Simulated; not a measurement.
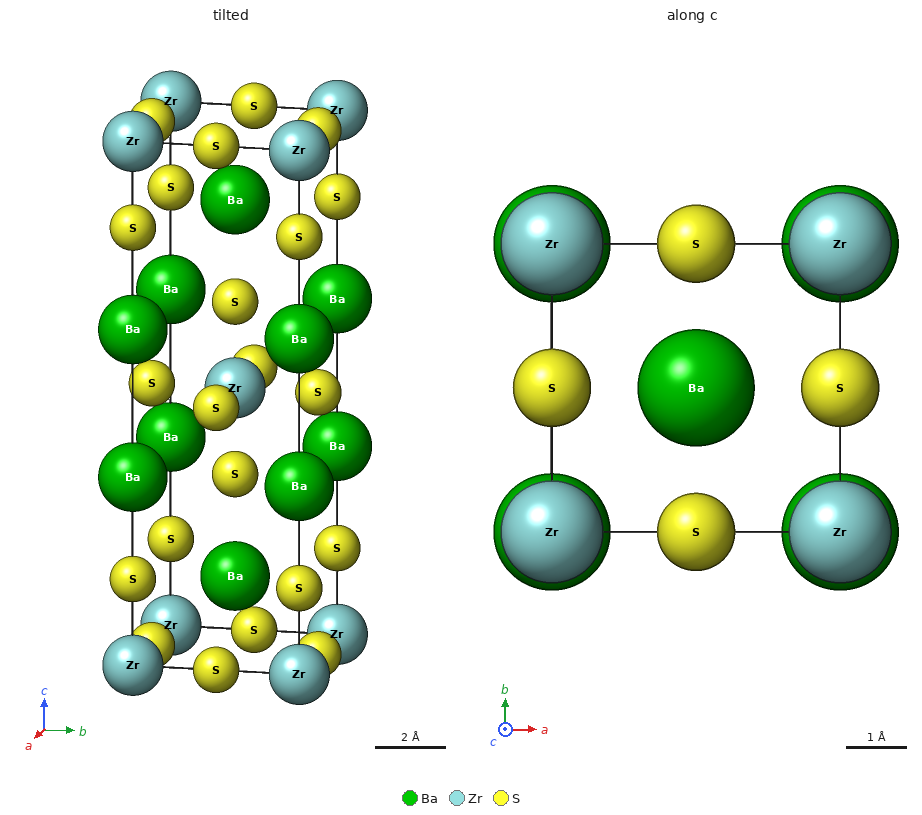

Spheres-only representation of a periodic structure, projected slightly off an axis and along the c axis. Lines trace the edges of the conventional unit cell. Cell: a = 4.88 Å, b = 4.88 Å, c = 15.44 Å, α = 90.00°, β = 90.00°, γ = 90.00°.

It goes back to a structure listed in the Materials Project. Earlier steps of the study may have refined or changed the cell and positions. It was the input of a calculation with the program.

> State composition, symmetry and coordination.

It has the composition Ba2ZrS4. Symmetry: I4/mmm (No. 139), body-centred tetragonal lattice. Type of structure: K₂NiF₄ type. In the cell are 4 Ba, 2 Zr, 8 S, which makes 2 formula units. Each Ba atom is coordinated by nine S at about 3.0 to 3.5 Å. Each Zr is bonded to six S in an octahedral arrangement at about 2.4 to 2.5 Å. S takes two kinds of site: 4c with four Ba and two Zr in a distorted octahedral arrangement (about 3.3 Å to Ba, 2.4 Å to Zr); 4e with five Ba and one Zr in a distorted octahedral arrangement (about 3.0 to 3.5 Å to Ba, 2.5 Å to Zr).

Computational set-up: DFT LDA, scalar-relativistic, plane waves, PAW, an energy cutoff of 420 eV, k-points about 0.18 Å⁻¹ apart, Gaussian smearing of 0.02 eV, no spin polarisation.

> Classify it as metallic or gapped, with the value.

A semiconductor at this level, with a gap of 0.39 eV, indirect.

> How are the electrons shared out in a Bader analysis?

Ba +1.42 e; Zr +1.99 e; S -1.24 to -1.17 e.

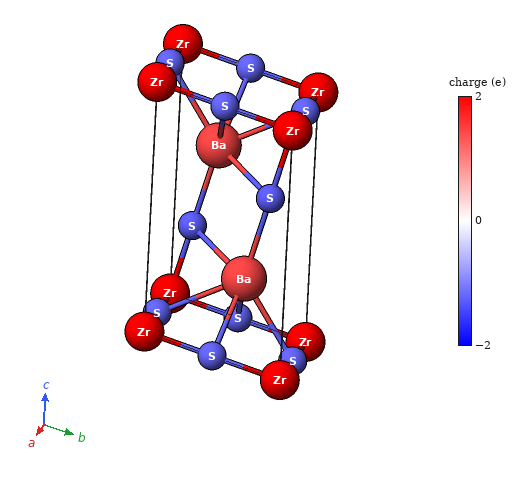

The atoms coloured by those charges. The run's cell of 7 atoms is drawn in a reduced setting, so axes and origin can differ from the first picture.

> Is the structure relaxed at this level of theory?

Yes. All forces vanish to within 0.01 eV/Å. The pressure is 0.0 GPa, close to zero.

Run time: a run of the LDA single point behind this (7 atoms in its input) took 1.9 min of wall time on 2 threads of Intel Xeon Platinum 8375C (Ice Lake), with a peak memory of 1.5 GiB. Launch command: `dft run input.yaml --threads 2 --pin off --max-ram 5120MiB --backend cpu --events-out ev --progress --plain --runs-dir out`. The host was shared with other jobs. The program was a development build.
